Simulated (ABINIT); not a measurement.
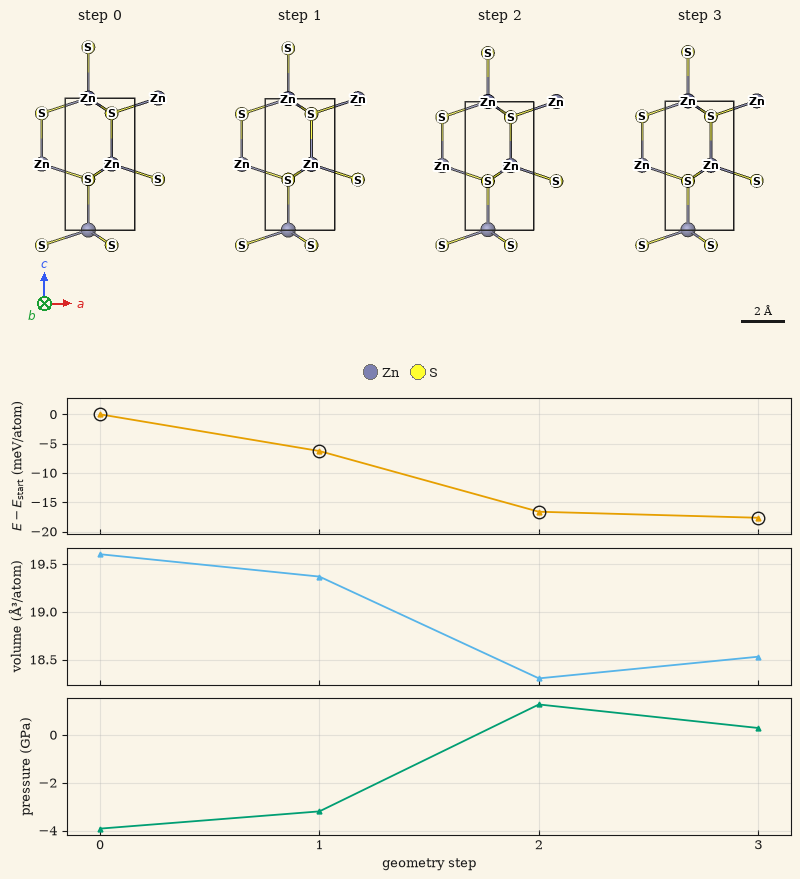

Frames of a relaxation of solid ZnS (set up in P6_3mc), marked on the history of the run. The picture is a ball-and-stick view of the cell of the calculation, seen along the b axis.

The run lets cell and atoms move.

Theory: ABINIT, Kohn-Sham DFT of a periodic cell, LDA, PseudoDojo NC SR LDA v0.4.1 standard.

Input
```
# Pseudopotentials
pp_dirpath "./"
pseudos "Zn.upf, S.upf"

# Structure
acell 3*1.0 Angstrom
rprim
     3.8110000000     0.0000000000     0.0000000000
    -1.9055000000     3.3004228138     0.0000000000
     0.0000000000     0.0000000000     6.2340000000
ntypat 2
znucl 30 16
natom 4
typat 1 1 2 2
chkprim 0
chksymtnons 0
tolsym 1.0e-6
xred
            2/3            1/3            1/2
            1/3            2/3            0.0
            2/3            1/3   0.8850000000
            1/3            2/3   0.3850000000

# Plane-wave basis
ecut 979.609905 eV
ecutsm 0.5

# k points
kptopt 1
ngkpt 6 6 4
nshiftk 1
shiftk 0.0 0.0 0.0

# Exchange and correlation
ixc 7

# Bands and occupations
nband 32
occopt 3
tsmear 0.00183747

# SCF cycle
nstep 80
tolvrs 1.0e-12

# Output
iomode 3
prteig 0
prtebands 0
prtwf 0
prtden 0

# Relaxation
ionmov 2
optcell 2
ntime 50
tolmxf 2.0e-5
dilatmx 1.08
```

Run as
```bash
abinit run.abi > log 2>&1
```

### Describe the path.

The run was cut off at its time limit before it had confirmed the relaxation, so the last structure need not be the relaxed one. The largest moves relative to the cell, 0.017 Å, are those of Zn and S atoms. Largest moves by element: S 0.017 Å, Zn 0.017 Å. The drawn cell changes as follows: a = b 3.811 → 3.750 Å (−1.6 %), c 6.234 → 6.087 Å (−2.4 %); the volume changes by −5.5 %. Some distances before and after: S–Zn 2.400 → 2.309 Å, S–Zn 2.314 → 2.286 Å. The space group stays P6_3mc (No. 186). After 3 geometry steps the energy has fallen by 17.7 meV per atom. Largest force component: 0.3 eV/Å at the start, 0.13 eV/Å at the end. The pressure goes from −3.92 to 0.29 GPa. Cost: 25 min on 1 thread of Intel(R) Xeon(R) Processor @ 2.70GHz, on a shared host, peak memory 0.16 GiB. From step 0 to 1: volume −1.2 %, energy −6.3 meV per atom. From step 1 to 2: Zn and S atoms move most (0.02 Å), volume −5.5 %, energy −10.4 meV per atom. From step 2 to 3: volume +1.2 %, energy −1.0 meV per atom.

| step | E − E(0), meV/atom | largest force component, eV/Å | pressure, GPa | volume, Å³/atom |
| --- | --- | --- | --- | --- |
| 0 | 0.00 | 0.2964 | -3.92 | 19.603 |
| 1 | -6.27 | 0.2781 | -3.20 | 19.369 |
| 2 | -16.62 | 0.0930 | 1.27 | 18.303 |
| 3 | -17.65 | 0.1285 | 0.29 | 18.530 |
